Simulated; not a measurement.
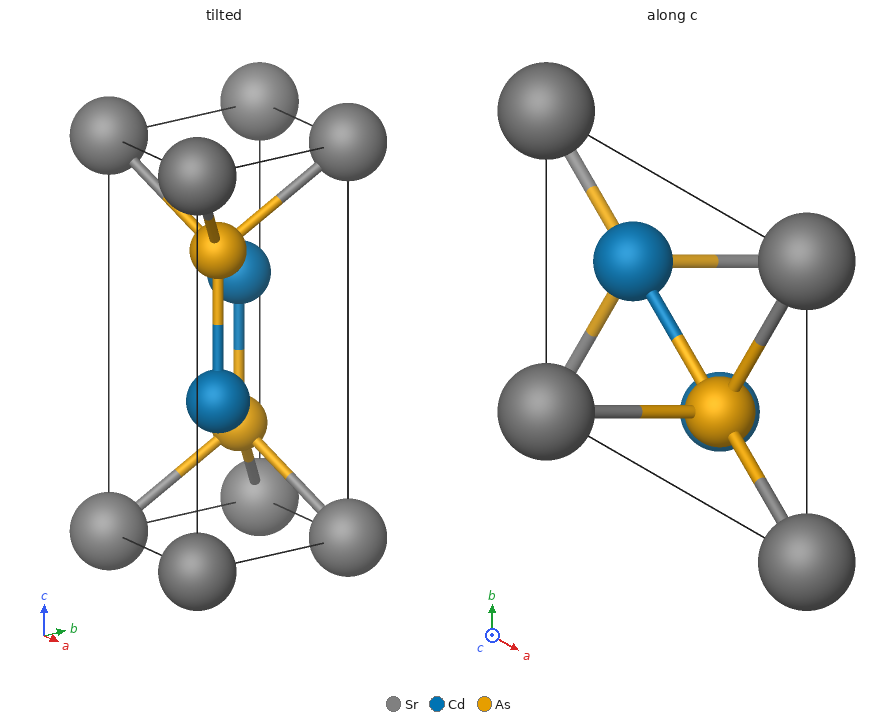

The structure above is drawn in ball-and-stick style and viewed slightly off an axis and along the c axis. Atoms at the boundary of the conventional unit cell (the box) are drawn once for each face, edge or corner they touch.

Sticks mark As–Cd up to 3.42 Å, As–Sr up to 4.02 Å (cut-off distances).

Question: Which compound is drawn?

Answer: SrCd₂As₂. The cell holds 1 Sr, 2 Cd, 2 As, counting shared atoms by their share.

Question: What are the crystal system and the lattice centring?

Answer: Primitive hexagonal lattice; the crystal system is trigonal.

Question: Which of the 230 space groups is it?

Answer: P-3m1 (No. 164), with Sr on 1a, Cd on 2d and As on 2d.

Question: Which textbook structure type do you recognise?

Answer: CaAl₂Si₂ type.

Question: In how many dimensions do the bonds extend?

Answer: With all bonds counted the structure is a three-dimensional framework. Leaving out the bonds to Sr, what remains is CdAs layers parallel to (001).

The structure comes from a structure listed in the Materials Project. Earlier steps of the study may have refined or changed the cell and positions. The program was used for an electronic-structure calculation on it.

Run time: a run of the PBE single point behind this (5 atoms in its input) took 9.5 s (wall time) on 2 threads of Arm Neoverse N1, with a peak memory of 0.46 GiB. Command: `dft run input.yaml --threads 2 --pin off --max-ram 5120MiB --backend cpu --events-out ev --progress --plain --runs-dir out`. The host was shared, so the time is rough. The program was a development build.
